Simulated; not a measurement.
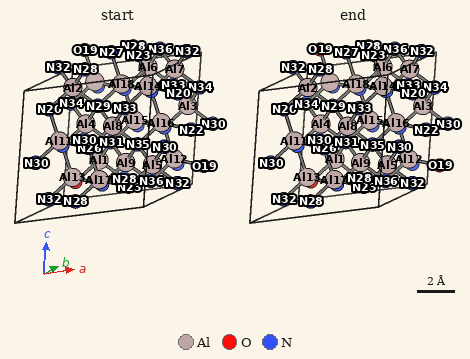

The structure of a defect cell of composition Al₁₈N₁₇O before (left) and after (right) a relaxation, at one scale.

The picture is a ball-and-stick view of the cell of the calculation, seen slightly off an axis.

Computed with DFT PBEsol, scalar-relativistic, plane waves, PAW. Settings: plane-wave cutoff 420 eV; k-point mesh 2 × 2 × 2; occupations gaussian; smearing width 0.02 eV; mesh shifted by (0.5, 0.5, 0.5); collinear spin; atoms relaxed in a fixed cell; force threshold 0.03 eV/Å; at most 40 steps.

Describe what moved and what it gained.

Answer. An Al atom moves most: 0.081 Å along [1 1 1]. By element the largest moves are Al 0.081 Å, O 0.050 Å, N 0.010 Å. The lattice vectors keep their values. Some distances before and after: Al–O 1.892 → 1.944 Å, Al–O 1.904 → 1.935 Å, Al–N 1.904 → 1.887 Å, Al–N 1.892 → 1.878 Å. Bond angles that change, for instance: O–Al–N 108.1° → 105.9°, Al–N–Al 108.1° → 106.0°, O–Al–N 110.8° → 108.8°. After 4 geometry steps the energy has fallen by 0.110 eV per cell of the calculation. The largest force component goes from 1.1 to 0.0056 eV/Å.

Limits of the set-up: the k-point mesh is coarse for a cell with partly filled bands; the periodic images lie only 7.3 Å apart, so the values are limited by the cell's size.

The PBEsol relaxation behind this (36 atoms in its input) took 26 s of wall time on 8 threads of Arm Neoverse V1, with a peak memory of 1.1 GiB. Launch command: `dft run input.yaml --threads 8 --pin off --max-ram 16384MiB --backend cpu --events-out ev --progress --plain --runs-dir out`. The host was shared with other jobs. The program was a development build.
